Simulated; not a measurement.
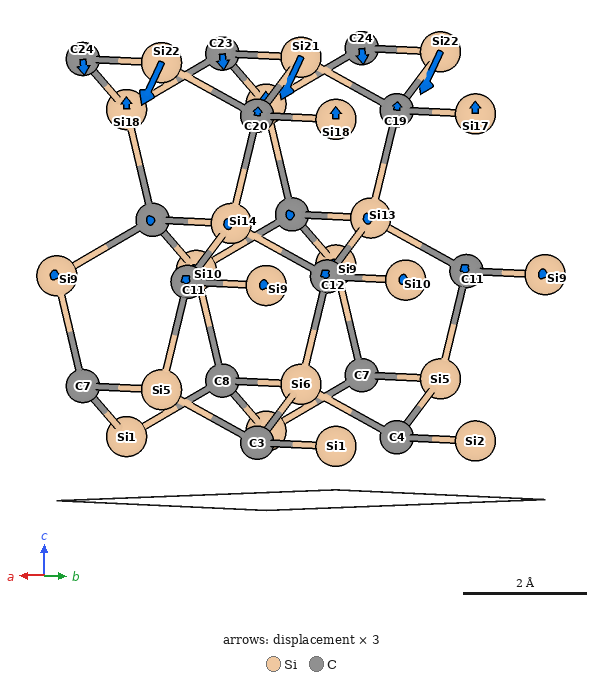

A constrained relaxation of a slab of composition SiC (cut from the P6_3mc phase). The starting structure is drawn; blue arrows show the displacements, 3 times their true length.

A ball-and-stick model of the cell of the calculation, outlined in the plane, without the vacuum (origin shifted), seen from a free direction.

Case: lower part held, upper part relaxed from the bulk's places. The slab is the (1 0 0) face of SiC. 8 atoms are held fixed.

Theory: DFT r2SCAN, scalar-relativistic, plane waves, PAW. Settings: plane-wave cutoff 500 eV; k-point mesh 5 × 5 × 1; occupations gaussian; smearing width 0.05 eV; no spin polarisation; dipole correction; atoms relaxed in a fixed cell; force threshold 0.02 eV/Å; at most 90 steps.

Which element moves most?

Silicon: up to 0.29 Å, against 0.09 Å for carbon.

What did the optimiser do to the structure, and how much energy did it gain?

The energy falls by 1.531 eV per cell of the calculation in 5 geometry steps. Largest force component left free by the constraints: 2.7 eV/Å at the start, 0.007 eV/Å at the end. The largest moves, 0.29 Å, are those of Si atoms. Largest moves by element: Si 0.29 Å, C 0.09 Å. The lattice vectors keep their values. Among the contacts that change: C–Si 1.897 → 1.726 Å, C–Si 1.883 → 1.968 Å, C–Si 1.883 → 1.815 Å, C–Si 1.883 → 1.912 Å. Among the angles between lasting bonds that change: Si–C–Si 109.5° → 98.5°, C–Si–C 109.5° → 117.5°, C–Si–C 109.5° → 115.8°.

The r2SCAN relaxation behind this (24 atoms in its input) needed 7.3 min of wall time on 4 threads of AMD EPYC (Zen 3), with a peak memory of 2.6 GiB. Command: `dft run input.yaml --threads 4 --pin off --max-ram 10240MiB --backend cpu --events-out ev --progress --plain --runs-dir out`. The host was shared with other jobs. The program was a development build.
